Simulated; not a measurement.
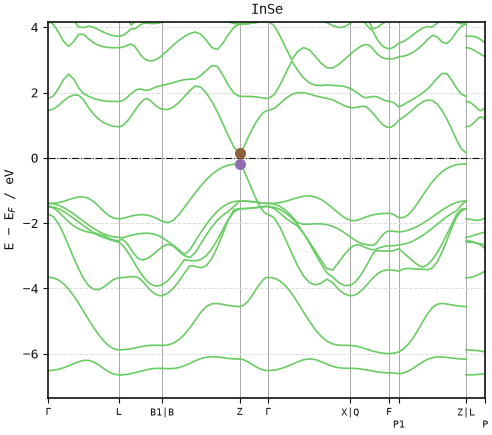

What does this figure show?

Band structure of InSe, space group R3m, 4 atoms in the primitive cell (a = 4.000 Å, c = 25.320 Å (hexagonal axes)). Method: PBEsol, built-in PAW, no spin polarisation, no spin-orbit coupling, 8×8×8 k mesh, 420 eV cutoff, Fermi-Dirac smearing of 0.05 eV. Energies are counted from the Fermi level.

The material is gapped. The gap along this path is 0.34 eV and direct: both edges lie at Z. The top valence level at Z is a single band, not degenerate (spin aside). The top valence band spans 1.8 eV and the lowest conduction band 2.0 eV. The direct gaps are 2.63 eV at F, 2.85 eV at Γ and 2.99 eV at P1.

Spin-orbit coupling is left out, which matters for In and Se. The PAW data sets were made with another functional. LDA, GGA and most meta-GGA functionals understate gaps. In reduced coordinates of the cell that was run, L is (0.5, 0, 0), B1 is (0.5, 0.179, −0.179), B is (0.821, 0.5, 0.179), Z is (0.5, 0.5, 0.5), X is (0.34, 0, −0.34), Q is (0.66, 0.34, 0), F is (0.5, 0.5, 0), P1 is (0.66, 0.66, 0.179) and P is (0.821, 0.34, 0.34).

Cost: a run of the PBEsol band structure behind this (4 atoms in its input) took 61 s of wall time on one thread of Intel Xeon at 2.3 GHz, with a peak memory of 0.58 GiB. The command was `dft run input.yaml --threads 1 --pin off --max-ram 3584MiB --backend cpu --events-out ev --progress --plain --runs-dir out`. The host was shared, and the program was a development build.
